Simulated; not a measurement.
**Single-point calculation of SnS₂ (part 2 of 3)**

The same run, continued: SnS₂ (slab, 21 atoms in the cell); DFT PBEsol, scalar-relativistic, plane waves, PAW, no spin polarisation; cutoff 420 eV, 5×4×1 k-mesh, Gaussian smearing of 0.05 eV. The structure derives from an entry of the Crystallography Open Database. It belongs to a series of runs on one base structure; here: (1 1 1) slab cut from the bulk.

Geometry of the input (Å; fractional positions):
```
6.3243  0.0000  0.0000
-3.1621  6.3280  0.0000
0.0000  0.0000  26.8110
S  0.4448  0.2230  0.2797
S  0.0136  0.6938  0.3132
Sn 0.4584  0.9168  0.3291
S  0.9032  0.1398  0.3449
S  0.4719  0.6105  0.3784
Sn 0.9168  0.8335  0.3943
S  0.3616  0.0565  0.4101
S  0.9303  0.5273  0.4436
Sn 0.3751  0.7503  0.4595
S  0.8200  0.9733  0.4753
S  0.3887  0.4441  0.5088
Sn 0.8335  0.6671  0.5247
S  0.2784  0.8901  0.5405
S  0.8471  0.3608  0.5740
Sn 0.2919  0.5838  0.5899
S  0.7367  0.8068  0.6057
S  0.3055  0.2776  0.6392
Sn 0.7503  0.5006  0.6551
S  0.1951  0.7236  0.6709
S  0.7638  0.1944  0.7044
Sn 0.2087  0.4174  0.7203
```

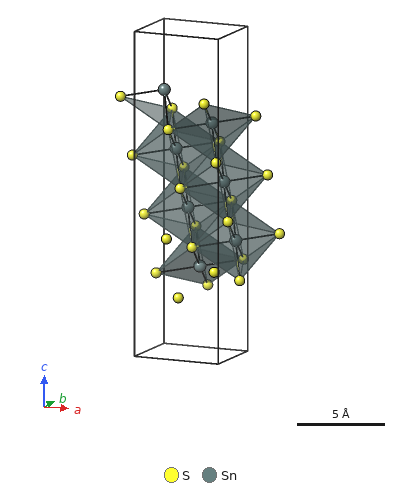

*The input geometry (polyhedral view of the cell of the calculation, with the vacuum cut short, seen slightly off an axis; polyhedra are completed across the faces of the cell).*

## Log, continued
```
SCF iter   1: F=—  HF=-54040.217221 eV  |F-HF|=—  |Δ(HF+E_count)|=         —  Δρ=4.04e-3  dr2=5.49e-1  ethr=1.77e-3  p=0.298 e·Å  D=5.03e-2 V/Å  ΔV_dip=-1.35 eV  dr2_dipole=2.12e-1  V_vac-E_F(+/−)=5.07/6.42 eV  ⟨swp⟩=8.0  Hψ=6083  notcnv=0  defer=51
efield: sawtooth ramp at fractional position 0.9800 (placed from the atoms, in the widest stretch of the axis that holds none; the zero of the levels goes with the place), width 0.0400; the density the first Hamiltonian is built on has a dipole p = 0.298 e·Å; the dipole correction subtracts the counter field D = 5.03e-2 V/Å, which shifts the + side's vacuum level by -1.35 eV against the − side's; the planar-averaged density in the ramp window peaks in size at 8.2e-6 e/Å³
preconditioner: auto → LDOS  [metal: Δε(μ)=0.027 eV  Ē_g=8.645 eV  σ=0.050 eV  W_gap=0.30  n_scr=154 (ndim 8)  ℏωp=12.0 eV  f_vac=0.494  D(μ)=18.50/eV (n_scr^D=84)  β→1.0]
SCF iter   2: F=—  HF=-54040.617095 eV  |F-HF|=—  |Δ(HF+E_count)|=   4.00e-1  Δρ=1.42e-2  dr2=3.91e1  ethr=3.02e-4  p=0.053 e·Å  D=8.97e-3 V/Å  ΔV_dip=-0.24 eV  dr2_dipole=2.95e1  V_vac-E_F(+/−)=6.08/6.32 eV  ⟨swp⟩=3.0  Hψ=2097  notcnv=0  defer=154  recentre
SCF iter   3: F=—  HF=-54040.164363 eV  |F-HF|=—  |Δ(HF+E_count)|=   4.53e-1  Δρ=2.84e-3  dr2=3.98e-1  ethr=3.02e-4  p=0.292 e·Å  D=4.93e-2 V/Å  ΔV_dip=-1.32 eV  dr2_dipole=2.24e-1  V_vac-E_F(+/−)=5.11/6.44 eV  ⟨swp⟩=4.0  Hψ=1913  notcnv=0  defer=154
SCF iter   4: F=—  HF=-54040.136933 eV  |F-HF|=—  |Δ(HF+E_count)|=   2.74e-2  Δρ=1.60e-3  dr2=2.68e-1  ethr=2.19e-4  p=0.277 e·Å  D=4.68e-2 V/Å  ΔV_dip=-1.25 eV  dr2_dipole=1.85e-1  V_vac-E_F(+/−)=5.21/6.46 eV  ⟨swp⟩=2.0  Hψ=1489  notcnv=0  defer=145
SCF iter   5: F=—  HF=-54040.131492 eV  |F-HF|=—  |Δ(HF+E_count)|=   5.44e-3  Δρ=1.33e-3  dr2=2.36e-1  ethr=1.47e-4  p=0.273 e·Å  D=4.60e-2 V/Å  ΔV_dip=-1.23 eV  dr2_dipole=1.67e-1  V_vac-E_F(+/−)=5.23/6.46 eV  ⟨swp⟩=1.0  Hψ=1087  notcnv=0  defer=145
SCF iter   6: F=—  HF=-54040.127601 eV  |F-HF|=—  |Δ(HF+E_count)|=   3.89e-3  Δρ=1.24e-3  dr2=2.07e-1  ethr=1.30e-4  p=0.267 e·Å  D=4.50e-2 V/Å  ΔV_dip=-1.21 eV  dr2_dipole=1.46e-1  V_vac-E_F(+/−)=5.26/6.47 eV  ⟨swp⟩=1.0  Hψ=1087  notcnv=0  defer=145
SCF iter   7: F=—  HF=-54040.124481 eV  |F-HF|=—  |Δ(HF+E_count)|=   3.12e-3  Δρ=1.18e-3  dr2=1.84e-1  ethr=1.14e-4  p=0.260 e·Å  D=4.38e-2 V/Å  ΔV_dip=-1.18 eV  dr2_dipole=1.28e-1  V_vac-E_F(+/−)=5.29/6.47 eV  ⟨swp⟩=1.0  Hψ=1087  notcnv=0  defer=145
SCF iter   8: F=—  HF=-54040.134390 eV  |F-HF|=—  |Δ(HF+E_count)|=   9.91e-3  Δρ=1.35e-3  dr2=2.54e-1  ethr=1.01e-4  p=0.279 e·Å  D=4.71e-2 V/Å  ΔV_dip=-1.26 eV  dr2_dipole=1.80e-1  V_vac-E_F(+/−)=5.20/6.47 eV  ⟨swp⟩=1.0  Hψ=1087  notcnv=0  defer=145
SCF iter   9: F=—  HF=-54040.131624 eV  |F-HF|=—  |Δ(HF+E_count)|=   2.77e-3  Δρ=1.30e-3  dr2=2.34e-1  ethr=1.01e-4  p=0.275 e·Å  D=4.64e-2 V/Å  ΔV_dip=-1.24 eV  dr2_dipole=1.67e-1  V_vac-E_F(+/−)=5.22/6.47 eV  ⟨swp⟩=1.0  Hψ=1087  notcnv=0  defer=145
SCF iter  10: F=—  HF=-54040.127426 eV  |F-HF|=—  |Δ(HF+E_count)|=   4.20e-3  Δρ=1.22e-3  dr2=2.05e-1  ethr=1.01e-4  p=0.267 e·Å  D=4.50e-2 V/Å  ΔV_dip=-1.21 eV  dr2_dipole=1.44e-1  V_vac-E_F(+/−)=5.26/6.47 eV  ⟨swp⟩=1.0  Hψ=1087  notcnv=0  defer=145
SCF iter  11: F=—  HF=-54040.119504 eV  |F-HF|=—  |Δ(HF+E_count)|=   7.92e-3  Δρ=1.10e-3  dr2=1.43e-1  ethr=1.01e-4  p=0.248 e·Å  D=4.18e-2 V/Å  ΔV_dip=-1.12 eV  dr2_dipole=9.30e-2  V_vac-E_F(+/−)=5.34/6.46 eV  ⟨swp⟩=1.0  Hψ=1087  notcnv=0  defer=145
SCF iter  12: F=—  HF=-54040.152900 eV  |F-HF|=—  |Δ(HF+E_count)|=   3.34e-2  Δρ=5.75e-3  dr2=5.43e0  ethr=7.86e-5  p=0.183 e·Å  D=3.09e-2 V/Å  ΔV_dip=-0.83 eV  dr2_dipole=3.81e0  V_vac-E_F(+/−)=5.59/6.42 eV  ⟨swp⟩=1.8  Hψ=1347  notcnv=0  defer=145  recentre
SCF iter  13: F=—  HF=-54040.126742 eV  |F-HF|=—  |Δ(HF+E_count)|=   2.62e-2  Δρ=1.18e-3  dr2=1.97e-1  ethr=7.86e-5  p=0.267 e·Å  D=4.50e-2 V/Å  ΔV_dip=-1.21 eV  dr2_dipole=1.40e-1  V_vac-E_F(+/−)=5.26/6.47 eV  ⟨swp⟩=1.2  Hψ=1411  notcnv=0  defer=145
SCF iter  14: F=—  HF=-54040.127695 eV  |F-HF|=—  |Δ(HF+E_count)|=   9.53e-4  Δρ=1.18e-3  dr2=2.03e-1  ethr=7.86e-5  p=0.268 e·Å  D=4.52e-2 V/Å  ΔV_dip=-1.21 eV  dr2_dipole=1.42e-1  V_vac-E_F(+/−)=5.26/6.48 eV  ⟨swp⟩=1.0  Hψ=1117  notcnv=0  defer=145
SCF iter  15: F=—  HF=-54040.131154 eV  |F-HF|=—  |Δ(HF+E_count)|=   3.46e-3  Δρ=1.21e-3  dr2=2.25e-1  ethr=7.86e-5  p=0.274 e·Å  D=4.63e-2 V/Å  ΔV_dip=-1.24 eV  dr2_dipole=1.58e-1  V_vac-E_F(+/−)=5.24/6.48 eV  ⟨swp⟩=1.0  Hψ=1087  notcnv=0  defer=145
SCF iter  16: F=—  HF=-54040.128852 eV  |F-HF|=—  |Δ(HF+E_count)|=   2.30e-3  Δρ=1.16e-3  dr2=2.07e-1  ethr=7.86e-5  p=0.270 e·Å  D=4.56e-2 V/Å  ΔV_dip=-1.22 eV  dr2_dipole=1.45e-1  V_vac-E_F(+/−)=5.26/6.48 eV  ⟨swp⟩=1.1  Hψ=1088  notcnv=0  defer=145
SCF iter  17: F=—  HF=-54040.127011 eV  |F-HF|=—  |Δ(HF+E_count)|=   1.84e-3  Δρ=1.12e-3  dr2=1.95e-1  ethr=7.86e-5  p=0.267 e·Å  D=4.51e-2 V/Å  ΔV_dip=-1.21 eV  dr2_dipole=1.36e-1  V_vac-E_F(+/−)=5.27/6.48 eV  ⟨swp⟩=1.2  Hψ=1089  notcnv=0  defer=145
SCF iter  18: F=—  HF=-54040.130555 eV  |F-HF|=—  |Δ(HF+E_count)|=   3.54e-3  Δρ=1.20e-3  dr2=2.18e-1  ethr=7.86e-5  p=0.273 e·Å  D=4.60e-2 V/Å  ΔV_dip=-1.23 eV  dr2_dipole=1.52e-1  V_vac-E_F(+/−)=5.25/6.48 eV  ⟨swp⟩=1.3  Hψ=1090  notcnv=0  defer=145
SCF iter  19: F=—  HF=-54040.130985 eV  |F-HF|=—  |Δ(HF+E_count)|=   4.30e-4  Δρ=1.21e-3  dr2=2.20e-1  ethr=7.86e-5  p=0.274 e·Å  D=4.62e-2 V/Å  ΔV_dip=-1.24 eV  dr2_dipole=1.54e-1  V_vac-E_F(+/−)=5.25/6.48 eV  ⟨swp⟩=1.1  Hψ=1088  notcnv=0  defer=145
SCF iter  20: F=—  HF=-54040.127218 eV  |F-HF|=—  |Δ(HF+E_count)|=   3.77e-3  Δρ=1.16e-3  dr2=1.95e-1  ethr=7.86e-5  p=0.266 e·Å  D=4.49e-2 V/Å  ΔV_dip=-1.20 eV  dr2_dipole=1.34e-1  V_vac-E_F(+/−)=5.28/6.48 eV  ⟨swp⟩=1.2  Hψ=1089  notcnv=0  defer=145
SCF iter  21: F=—  HF=-54040.119223 eV  |F-HF|=—  |Δ(HF+E_count)|=   8.00e-3  Δρ=1.02e-3  dr2=1.35e-1  ethr=7.86e-5  p=0.249 e·Å  D=4.20e-2 V/Å  ΔV_dip=-1.12 eV  dr2_dipole=8.86e-2  V_vac-E_F(+/−)=5.36/6.48 eV  ⟨swp⟩=1.4  Hψ=1091  notcnv=0  defer=145
SCF iter  22: F=—  HF=-54040.110141 eV  |F-HF|=—  |Δ(HF+E_count)|=   9.08e-3  Δρ=4.77e-4  dr2=5.18e-3  ethr=7.44e-5  p=0.214 e·Å  D=3.60e-2 V/Å  ΔV_dip=-0.97 eV  dr2_dipole=6.80e-5  V_vac-E_F(+/−)=5.50/6.47 eV  ⟨swp⟩=1.5  Hψ=1124  notcnv=0  defer=145
SCF iter  23: F=—  HF=-54040.109791 eV  |F-HF|=—  |Δ(HF+E_count)|=   3.50e-4  Δρ=3.86e-4  dr2=1.78e-2  ethr=2.85e-6  p=0.212 e·Å  D=3.57e-2 V/Å  ΔV_dip=-0.96 eV  dr2_dipole=1.29e-2  V_vac-E_F(+/−)=5.51/6.47 eV  ⟨swp⟩=1.9  Hψ=1493  notcnv=0  defer=145
SCF iter  24: F=—  HF=-54040.111634 eV  |F-HF|=—  |Δ(HF+E_count)|=   1.84e-3  Δρ=6.19e-4  dr2=5.65e-2  ethr=2.85e-6  p=0.232 e·Å  D=3.91e-2 V/Å  ΔV_dip=-1.05 eV  dr2_dipole=3.83e-2  V_vac-E_F(+/−)=5.43/6.48 eV  ⟨swp⟩=2.0  Hψ=1331  notcnv=0  defer=145  recentre
SCF iter  25: F=—  HF=-54040.112400 eV  |F-HF|=—  |Δ(HF+E_count)|=   7.66e-4  Δρ=6.90e-4  dr2=6.69e-2  ethr=2.85e-6  p=0.235 e·Å  D=3.96e-2 V/Å  ΔV_dip=-1.06 eV  dr2_dipole=4.56e-2  V_vac-E_F(+/−)=5.42/6.48 eV  ⟨swp⟩=1.0  Hψ=1202  notcnv=0  defer=145
SCF iter  26: F=—  HF=-54040.109225 eV  |F-HF|=—  |Δ(HF+E_count)|=   3.18e-3  Δρ=1.39e-4  dr2=1.18e-3  ethr=2.85e-6  p=0.220 e·Å  D=3.71e-2 V/Å  ΔV_dip=-0.99 eV  dr2_dipole=6.14e-4  V_vac-E_F(+/−)=5.48/6.47 eV  ⟨swp⟩=2.0  Hψ=1269  notcnv=0  defer=145
SCF iter  27: F=—  HF=-54040.109183 eV  |F-HF|=—  |Δ(HF+E_count)|=   4.15e-5  Δρ=6.36e-5  dr2=2.18e-4  ethr=6.48e-7  p=0.219 e·Å  D=3.70e-2 V/Å  ΔV_dip=-0.99 eV  dr2_dipole=1.06e-4  V_vac-E_F(+/−)=5.48/6.47 eV  ⟨swp⟩=1.1  Hψ=1080  notcnv=0  defer=145
SCF iter  28: F=—  HF=-54040.109266 eV  |F-HF|=—  |Δ(HF+E_count)|=   8.30e-5  Δρ=1.58e-4  dr2=3.57e-3  ethr=1.20e-7  p=0.221 e·Å  D=3.73e-2 V/Å  ΔV_dip=-1.00 eV  dr2_dipole=2.47e-3  V_vac-E_F(+/−)=5.47/6.48 eV  ⟨swp⟩=1.8  Hψ=1236  notcnv=0  defer=145  recentre
SCF iter  29: F=—  HF=-54040.109231 eV  |F-HF|=—  |Δ(HF+E_count)|=   3.54e-5  Δρ=1.24e-4  dr2=2.19e-3  ethr=1.20e-7  p=0.221 e·Å  D=3.72e-2 V/Å  ΔV_dip=-1.00 eV  dr2_dipole=1.52e-3  V_vac-E_F(+/−)=5.48/6.48 eV  ⟨swp⟩=1.0  Hψ=1079  notcnv=0  defer=145
SCF iter  30: F=—  HF=-54040.109177 eV  |F-HF|=—  |Δ(HF+E_count)|=   5.40e-5  Δρ=2.25e-5  dr2=7.48e-5  ethr=1.20e-7  p=0.219 e·Å  D=3.69e-2 V/Å  ΔV_dip=-0.99 eV  dr2_dipole=4.97e-5  V_vac-E_F(+/−)=5.49/6.47 eV  ⟨swp⟩=1.9  Hψ=1100  notcnv=0  defer=145
SCF iter  31: F=—  HF=-54040.109031 eV  |F-HF|=—  |Δ(HF+E_count)|=   1.46e-4  Δρ=3.20e-5  dr2=1.46e-4  ethr=4.11e-8  p=0.219 e·Å  D=3.70e-2 V/Å  ΔV_dip=-0.99 eV  dr2_dipole=1.00e-4  V_vac-E_F(+/−)=5.48/6.47 eV  ⟨swp⟩=1.6  Hψ=1179  notcnv=0  defer=145
SCF iter  32: F=—  HF=-54040.109027 eV  |F-HF|=—  |Δ(HF+E_count)|=   3.18e-6  Δρ=5.43e-6  dr2=2.92e-6  ethr=4.11e-8  p=0.219 e·Å  D=3.69e-2 V/Å  ΔV_dip=-0.99 eV  dr2_dipole=1.68e-6  V_vac-E_F(+/−)=5.48/6.47 eV  ⟨swp⟩=1.2  Hψ=1109  notcnv=0  defer=145
SCF iter  33: F=—  HF=-54040.109028 eV  |F-HF|=—  |Δ(HF+E_count)|=   7.46e-8  Δρ=9.38e-6  dr2=1.21e-5  ethr=1.61e-9  p=0.219 e·Å  D=3.69e-2 V/Å  ΔV_dip=-0.99 eV  dr2_dipole=8.31e-6  V_vac-E_F(+/−)=5.48/6.47 eV  ⟨swp⟩=1.9  Hψ=1303  notcnv=0  defer=145
SCF iter  34: F=-54040.109027 eV  HF=-54040.109027 eV  |F-HF|=2.47e-8  |Δ(HF+E_count)|=   2.77e-7  Δρ=8.27e-7  dr2=2.72e-8  ethr=5.49e-11  p=0.219 e·Å  D=3.69e-2 V/Å  ΔV_dip=-0.99 eV  dr2_dipole=1.09e-8  V_vac-E_F(+/−)=5.48/6.47 eV  ⟨swp⟩=25.5  Hψ=12133  notcnv=0
SCF 1 converged in 34 iterations: F = -54040.109027 eV  dr2 = 2.72e-8
  greatest PAW one-centre occupation: 0.994 electrons in one spin orbital (limit 2), on the Sn atom at site 11 (counted from 0), in its partial waves of l = 2
WARN: The output density's exchange-correlation potential varies sharply where the density is thin. Do not read a vacuum level from v_tot or v_xc, or from such a field of the output density. On a cell that repeats whose density bears no net charge and no dipole along the vacuum's axis use v_es (v_loc + v_h of the components); under efield.dipole_correction with no amplitude use v_es + v_field, which holds any external_charges[].barrier, or the levels of the report's work_function block, which leave it out; under a non-zero efield.amplitude the vacuum is tilted and has no level; on a cell that repeats and bears such a dipole with no correction it is tilted too, and efield.dipole_correction with no amplitude gives each side of its ramp a level where efield: is served; in a cell that repeats whose density bears a net charge (total_charge, or a fill off its count) it is curved and has none; of a slab under crystal.periodic whose density bears no net charge use v_es, which has a level on each side, short of where the two are joined; of another it falls or rises all the way out and has none; of a slab beside external_charges read slab_vacuum_level instead, which it has where they leave it neutral. The grid or the basis barely resolves most such structure, and the values can differ between equally converged runs; as a rule a tighter scf.convergence.dr2_threshold does not remove it. Where the density itself ripples (under the LDA too) a higher basis.ecutwfc lessens it. The files hold the spikes' plane waves up to the density's cutoff. Files: v_tot_of_output_density and the like, and their columns of v_z.tsv (output.write_potential); v_xc_of_output_density and the like, and their columns of v_comp_z.tsv (output.write_potential_components). Measured: with its Gaussian average of σ = 0.25 Å subtracted twice, the exchange-correlation potential is over 0.1 eV at 447 of the grid points where the equally averaged density (valence and model cores) is under 1e-3 e/Å³, and 0.359 eV at the most among them, at an averaged density of 8.5e-4 e/Å³. The input density's (outcome.potential() and, of a run that writes arrays, v_tot and v_xc) is over 0.1 eV, so measured, at 447 points of its own thin density, 0.359 eV at the most. See output.write_potential in the manual, Limitations
SCF converged after 34 iterations
Free energy (F): -54040.109027 eV
Harris-Foulkes:  -54040.109027 eV  (|F-HF|=2.47e-8)
Internal energy: -54040.079486 eV  (E = F + TS)
E sigma→0 (E₀):  -54040.094257 eV
Entropy (-TS):   -0.029541 eV (-1.407 meV/atom)
Fermi energy:    -0.338168 eV
Dipole field:    D = 0.036881 V/Å  (p = 0.218688 e·Å, saw-weighted, corrected)
Work function:   Φ+ = 5.4851 eV   Φ− = 6.4739 eV
Levels:          The Fermi level and band energies are counted from a zero that moves with the ramp; work functions are not
--- Per-component energies (eV) ---
  E_band       = -2102.841780
  E_kinetic    = 2786.138323
  E_local      = -109483.543113  (includes V_loc(G=0)·N_el)
  E_nonlocal   = 201.012899
  E_hartree    = 54435.471459
  E_xc         = -3978.379497
  E_vxc        = -1874.824586  (∫ρ·V_xc dr)
  E_paw        = -36664.942524  (= ΣΔE_a)
  E_vpaw       = -2600.825305  (= ΣTr[D̂ρ^β])
  E_aug_tail   = 0.000019  (compensation charges beyond the density's cutoff)
  E_efield     = 0.004033  (sawtooth field / dipole correction)
  E_vefield    = -1.723869  (∫n·V_field dr)
  E_ewald      = 38661.297746
  E_core_change = 2.861169  (= ΣΔE_core)
  E_smearing   = -0.029541  (= −TS)
  E_closure    = 0.000000  (closes the sum)
  Σ components = -54040.109027   (vs F -54040.109027, Δ=0.00e0)
--- Forces (eV/Å), atoms counted from 1 ---
  atom   1  S      0.33320007    -1.01193950     0.66286806
  atom   2  S      0.17084763     0.24275969    -0.12172375
  atom   3  Sn    -0.72742665     1.35083750     0.31568930
  atom   4  S     -0.04564198    -0.66607266    -0.17633461
  atom   5  S      0.12174950    -0.18196640    -0.23929455
  atom   6  Sn     0.11165649     0.26461820    -0.67504319
  atom   7  S      0.18912640    -0.10661824     0.04878453
  atom   8  S     -0.03972461    -0.04314195     0.10121121
  atom   9  Sn    -0.15920118     0.15617347    -0.12186888
  atom  10  S      0.00794355    -0.05418204     0.27284123
  atom  11  S     -0.01052654     0.00386317     0.03494292
  atom  12  Sn     0.18937544    -0.13951658    -0.34393100
  atom  13  S      0.05936952     0.00285651     0.15071066
  atom  14  S     -0.11852732     0.16940336     0.14292725
  atom  15  Sn    -0.22446628    -0.10265901    -0.27878110
  atom  16  S     -0.11142176     0.08021237     0.52775052
  atom  17  S      0.31978338     0.35535676    -0.08618196
  atom  18  Sn     0.92987411    -1.38685299    -0.65272981
  atom  19  S     -0.30101776     0.27392227     0.12491019
  atom  20  S     -0.22083400     1.19511102    -0.07294761
  atom  21  Sn    -0.47413268    -0.40216548     0.38619824
  max |Σ_I F_I| component: 5.33e-6 eV/Å
--- Stress (GPa, compression-positive) ---
       -0.773451      -0.099076      -0.220406
       -0.099076      -1.177183       0.386545
       -0.220406       0.386545      -0.175180
  P = ⅓ Tr σ = -0.7086 GPa (-7.086 kbar)
--- Band table (eV; the first three rows and the last of 11) ---
  k-point 0: bands = ["-21.8165", "-21.7415", "-21.7332", "-21.7115", "-21.6939", "-21.6847", "-21.6450", "-21.6212", "-21.6129", "-21.6055", "-21.5942", "-21.5899", "-21.5426", "-21.5313", "-21.5196", "-21.5141", "-21.5057", "-21.4545", "-21.4515", "-21.4408", "-21.4367", "-21.3630", "-21.3526", "-21.3396", "-21.3285", "-21.3219", "-21.2704", "-21.2637", "-21.2468", "-21.2371", "-20.7704", "-20.7402", "-20.6775", "-20.6678", "-20.6226", "-14.3323", "-13.7922", "-13.0544", "-12.4630", "-12.4238", "-12.3097", "-12.1728", "-12.0413", "-11.9855", "-11.9232", "-11.6462", "-11.4615", "-11.3880", "-11.0163", "-7.8245", "-7.6887", "-7.4294", "-6.9422", "-6.3985", "-6.1561", "-6.0495", "-5.3234", "-4.8014", "-4.5346", "-4.4908", "-4.3313", "-4.2493", "-3.8363", "-3.6475", "-3.6148", "-3.5247", "-3.2866", "-2.9547", "-2.8865", "-2.6319", "-2.5188", "-2.3685", "-2.1170", "-1.8626", "-1.7322", "-1.6312", "-1.5343", "-1.4862", "-1.3914", "-1.3079", "-1.1683", "-1.1188", "-1.1056", "-1.0743", "-1.0021", "-0.9342", "-0.9017", "-0.7667", "-0.5847", "-0.4473", "-0.3433", "-0.1975", "0.5377", "0.9814", "1.5118", "1.7478", "1.9869", "2.0265", "2.7625", "3.1239", "3.5525", "3.6557", "3.9821", "4.2860", "4.3944", "4.6021", "4.6727", "4.7576", "4.8427", "4.9922", "5.0532", "5.1131"]
```

Cost: the PBEsol single point behind this (21 atoms in its input) took 5.6 min of wall time on 2 threads of Intel Xeon at 2.5 GHz (Skylake/Cascade Lake), with a peak memory of 2.1 GiB. Launch command: `dft run input.yaml --threads 2 --pin off --max-ram 5120MiB --backend cpu --events-out ev --progress --plain --runs-dir out`. The host was shared with other jobs. The program was a development build.
